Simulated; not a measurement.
Ga$_{2}$Os. A set of calculations on one system.

Space group Fddd.

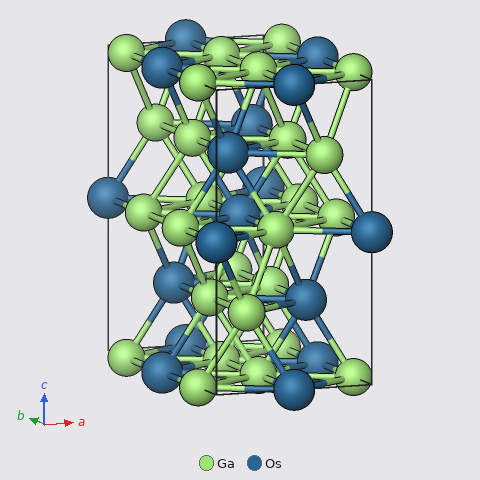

The conventional cell.

Input file:

```
crystal:
  lattice:
    - [4.74, 0.0, 0.0]
    - [2.37, 4.121, 0.0]
    - [2.37, 0.0, 4.3735]
  atoms:
    - { symbol: Ga, position: [0.92, 0.16, 0.5] }
    - { symbol: Ga, position: [0.58, 0.84, 0.5] }
    - { symbol: Ga, position: [0.83, 0.34, 0.0] }
    - { symbol: Ga, position: [0.17, 0.66, 0.0] }
    - { symbol: Os, position: [0.25, 0.5, 0.5] }
    - { symbol: Os, position: [0.5, 0.0, 0.0] }
basis:
  ecutwfc: 500
  fft_grid_basis: typed
kpoints:
  mp_grid: { grid: [10, 10, 10] }
hamiltonian:
  xc: r2scan
scf:
  occupations: { method: gaussian, width: 0.05 }
output:
  forces: true
  stress: true
  eigenvalues: true
  bader: true
  write_density: true
  volumetric_format: npy
  elf: true
```

Launched as:

```sh
dft run input.yaml --threads 2 --pin off --max-ram 4096MiB --backend cpu --events-out ev --progress --plain --runs-dir out
```

The picture shows the conventional cell (a = 4.74 Å, b = 8.24 Å, c = 8.75 Å, α = 90.00°, β = 90.00°, γ = 90.00°).

Computed with DFT r2SCAN, scalar-relativistic, plane waves, PAW.

Core electrons are frozen (PAW), so the maps are meaningful between the atoms, not at the nuclei.

### 1. Bonding charge

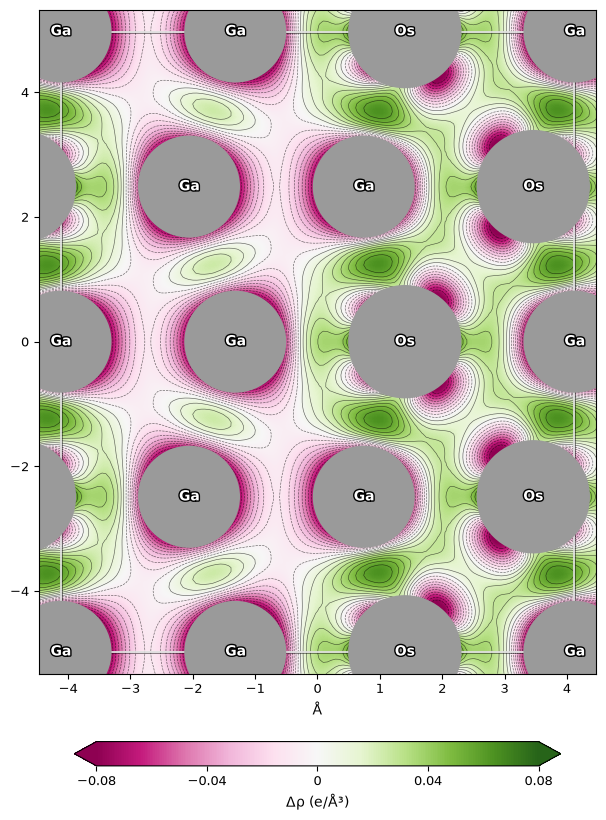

Density of the crystal less the sum of free-atom densities: a map on the (101) plane of the conventional cell, with grey discs over the atomic cores. Cores are masked to 0.8 Å (Ga) and 0.9 Å (Os).

**Read the map: where is density gained and where lost?**

Ga–Os (2.57 Å): Δρ is +0.06 e/Å³ at the midpoint. Ga–Ga (2.60 Å): Δρ is +0.02 e/Å³ at the midpoint. Os–Os (3.23 Å): Δρ is +0.013 e/Å³ at the midpoint. Over the whole cell, outside the masked cores, the largest gain, 0.07 e/Å³, lies 1.4 Å from a gallium nucleus and 1.4 Å from an osmium one, and the largest loss lies at the edge of the masked core of Os. The rearranged charge, half the integral of |Δρ|, is about 0.23 e an atom. Bader charges: Ga +0.45 and Os −0.89 e.

### 2. One group of states

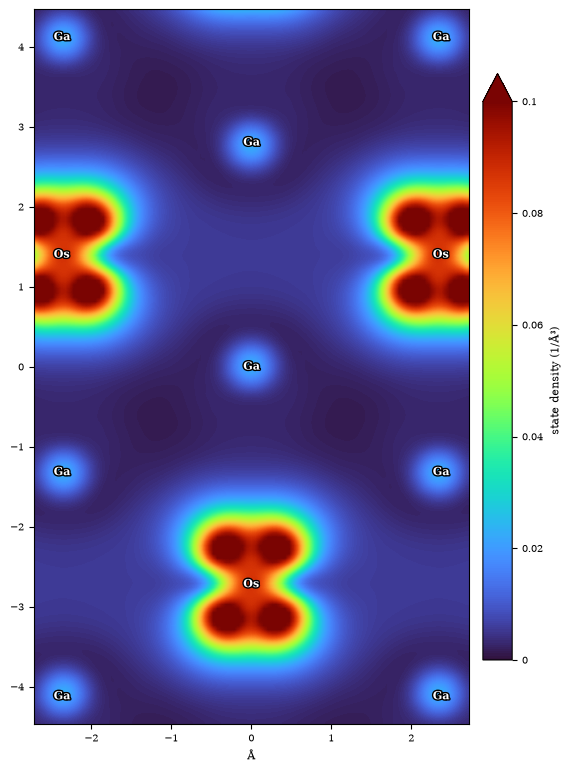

Density of the Kohn–Sham states from −0.6 to 0.0 eV about the valence-band maximum (the top of the valence band), scaled to one electron a cell: a map on the (001) plane of the conventional cell.

**Describe these states.**

Projected on a minimal set of atomic orbitals (Löwdin), they are Os 5d (80 %) and Ga 4p (15 %).
In space (atomic cells sized by Bader volumes) the density divides as Os about 80 % and Ga about 20 %.

### 3. Another level of theory

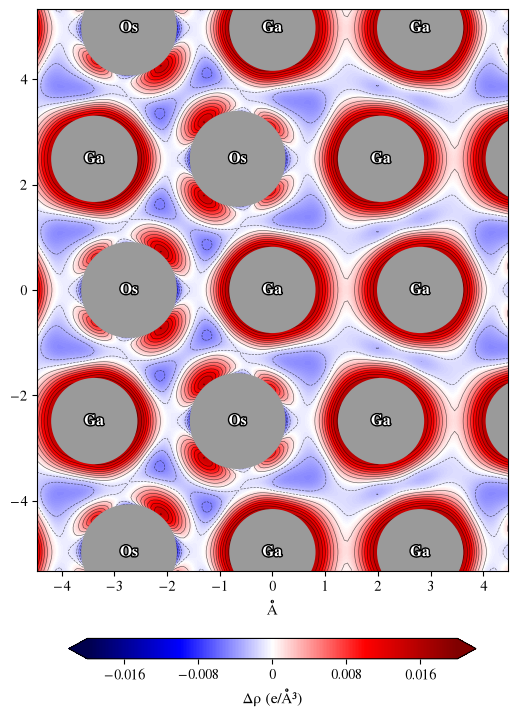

Ga$_{2}$Os: difference of two self-consistent densities at the same geometry, ρ(LDA) − ρ(r2SCAN), on the (101) plane of the conventional cell. Grey discs cover the cores, where the PAW densities can't be compared. Cores are masked to 0.8 Å (Ga) and 0.9 Å (Os).

Both runs: unnamed code, scalar-relativistic, plane waves and PAW, cutoffs of 420 and 500 eV, same k-points and PAW files (made with PBE).

**How does the change of level move the electrons?**

Against r2SCAN, and outside the masked cores, the largest gain lies at the edge of the masked core of Ga, and the largest loss, 0.009 e/Å³, lies 1.5 Å from an osmium nucleus and 1.5 Å from a gallium one.
Bader charges are Ga +0.45 and Os −0.89 e with r2SCAN and Ga +0.38 and Os −0.77 e with LDA.
At this volume the pressure is −1 GPa with r2SCAN and −8 GPa with LDA.
The gap on the mesh is 0.82 eV with r2SCAN and 0.58 eV with LDA.

### 4. Moving an atom

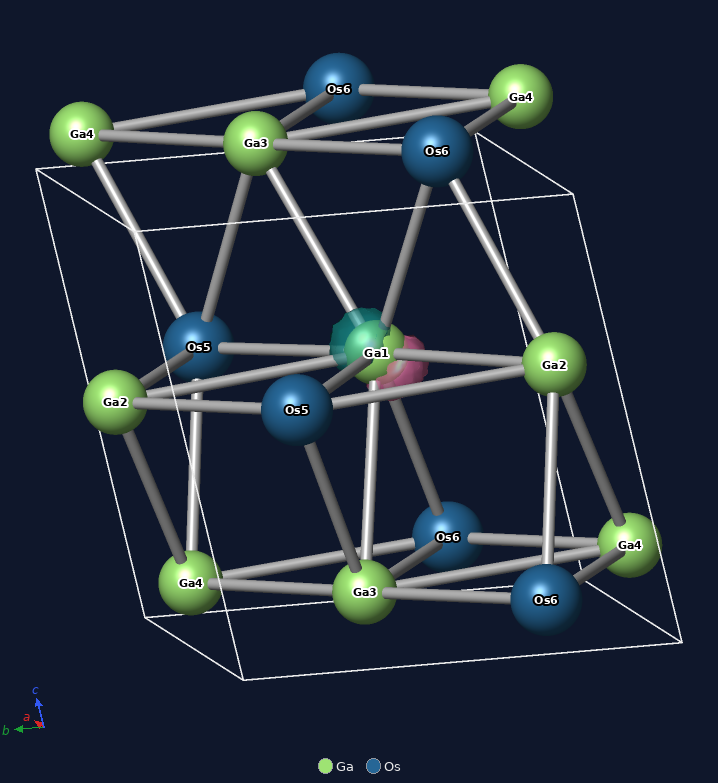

Ga$_{2}$Os: one atom of the 6-atom cell (and its periodic copies) was moved a little. Density after less density before, teal at +1.5 and pink at −1.5 e/Å³, seen at an oblique angle; cell a = 4.74 Å, b = 4.75 Å, c = 4.97 Å, α = 76.26°, β = 61.55°, γ = 60.10°. The lobes lie largely inside the PAW sphere, where the density is a smoothed one.

**Which atom moved, and which way?**

Ga1 moved towards the teal lobe, up and to the left in the picture. In the run the shift was 0.05 Å roughly along [−1 1 1] in the axes of the cell drawn.

**How much does the computed force on the atom change?**

The force on it changes by 0.46 eV/Å along the move, against it: a stiffness of about 9.2 eV/Å² for this sublattice shift.

### 5. Change of volume

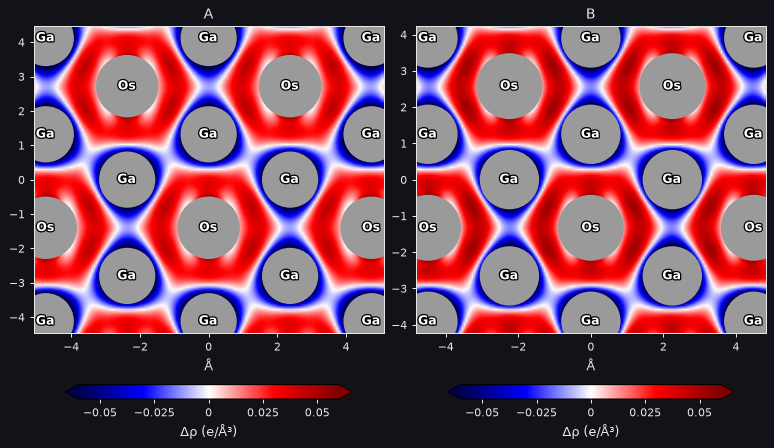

Ga$_{2}$Os: deformation density on the (001) plane of the conventional cell at two volumes, with the same fractional coordinates and one colour scale. Grey discs cover the cores.

**Which panel is the larger cell, by how much, and what changes?**

A is the larger cell: B has 85 % of the volume of A.
The pressure is −1 GPa in A and 46 GPa in B.
Bader charges in A: Ga +0.45 and Os −0.89 e; in B: Ga +0.49 and Os −0.98 e.
The rearranged charge is 0.23 e an atom in A and 0.22 e in B.
The scaled cell isn't relaxed: forces reach 0.6 eV/Å.

### 6. Putting it together

Charge passes from Ga (Pauling electronegativity 1.81) to Os (2.20), the direction that the scale predicts. LDA leaves less charge on Os than r2SCAN does, so the crystal comes out less ionic. The two pressures give a mean stiffness −ΔP/Δln V of about 293 GPa over this range, with the atoms held at their fractional positions.

Run times: 73 s (base cell), 38 s (state densities), 43 s (LDA), 4 min (moved atom) and 79 s (scaled cell), on 2 threads of Arm Neoverse V2, with other jobs on the host.
